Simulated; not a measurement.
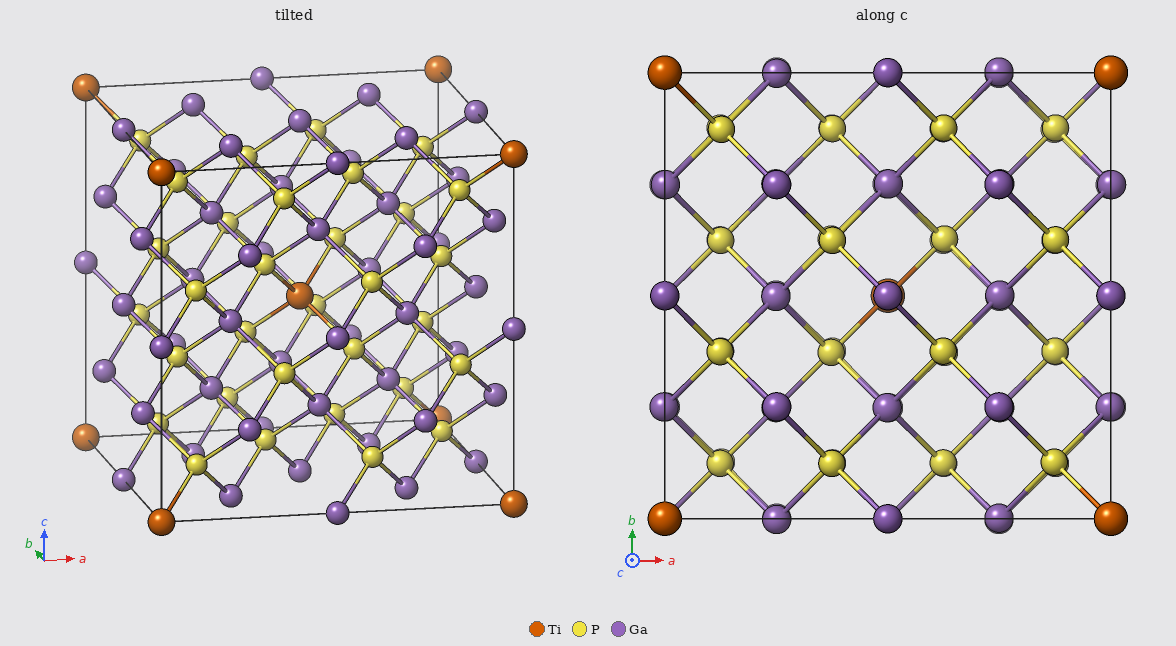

We look at a ball-and-stick model of the crystal slightly off an axis and along the c axis. The outline marks the drawn cell (a repeat of the simulation cell).

What is this?

Chemical formula TiGa₁₅P₁₆. Within 0.01 Å the space group is I-43m (No. 217), body-centred cubic. The cell comprises 2 formula units: 2 Ti, 30 Ga, 32 P. The neighbours of Ti are four P in a tetrahedral arrangement. The coordination shell of Ga holds four P in a tetrahedral arrangement. The bonds build a three-dimensional framework.

The initial geometry was a structure listed in the Materials Project, repeated into a supercell with a point defect put in. The atoms were relaxed in a fixed cell with the program, DFT LDA, scalar-relativistic, plane waves, PAW.

Cost: the LDA relaxation behind this (32 atoms in its input) needed 4.4 min of wall time on 4 threads of Intel Xeon at 2.7 GHz, with a peak memory of 2.5 GiB. The host was shared, and the program was a development build.
